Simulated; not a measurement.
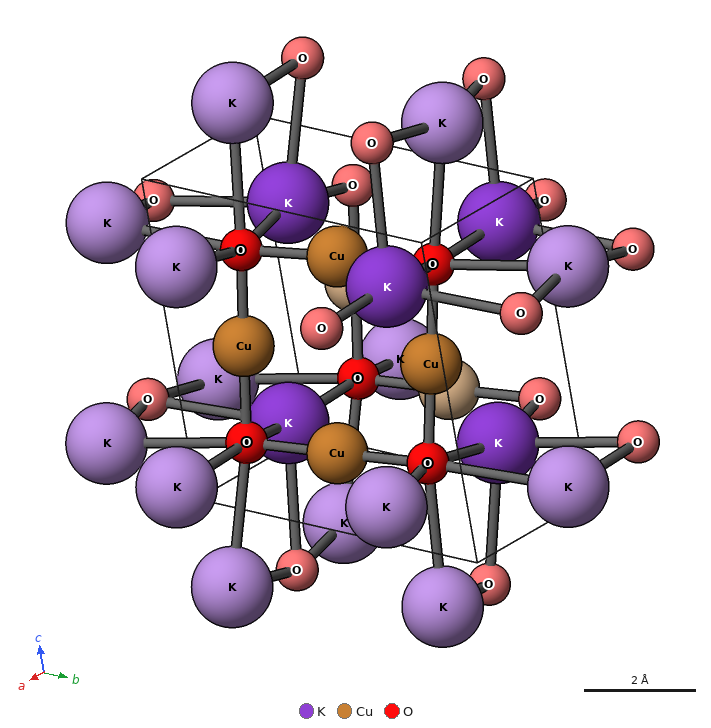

A ball-and-stick rendering, viewed slightly off an axis. The parallelepiped is the cell (the run's own, in a reduced setting). Every bond is drawn to its end, so some atoms lie outside the box, in fainter colours.

```
CELL_PARAMETERS angstrom
0.00000 0.00000 5.38381
-4.62671 4.62671 2.69191
-4.62671 -4.62671 2.69191
ATOMIC_POSITIONS crystal
K 0.93540 0.81300 0.81300
K 0.25160 0.81300 0.18700
K 0.56140 0.18700 0.18700
K 0.25160 0.18700 0.81300
Cu 0.61030 0.50000 0.77940
Cu 0.61030 0.77940 0.50000
Cu 0.88970 0.50000 0.22060
Cu 0.88970 0.22060 0.50000
O 0.00380 0.22200 0.22200
O 0.77420 0.22200 0.77800
O 0.44780 0.77800 0.77800
O 0.77420 0.77800 0.22200
```

Electronic-structure method: DFT, PAW plane waves, PBE. Parameters: a 420 eV plane-wave basis, k-points about 0.34 Å⁻¹ apart, Fermi-Dirac smearing of 0.1 eV, collinear spins.

What charge does Bader's analysis assign to each element?

Answer. K +0.79 e; Cu +0.39 e; O -1.17 e.

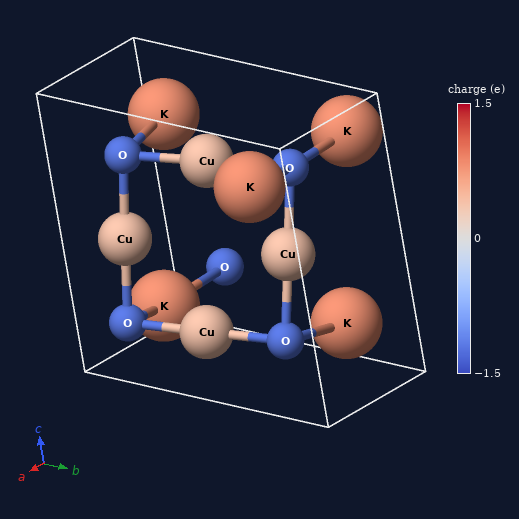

The atoms coloured by those charges.

The structure is a structure as deposited in the Crystallography Open Database, scaled to 96.9 % of the listed volume; no relaxation was done. It was the input of a calculation with the program.

Cost: the run behind this (12 atoms in its input) took 99 s of wall time on 2 threads (processor not recorded). The program was a development build.
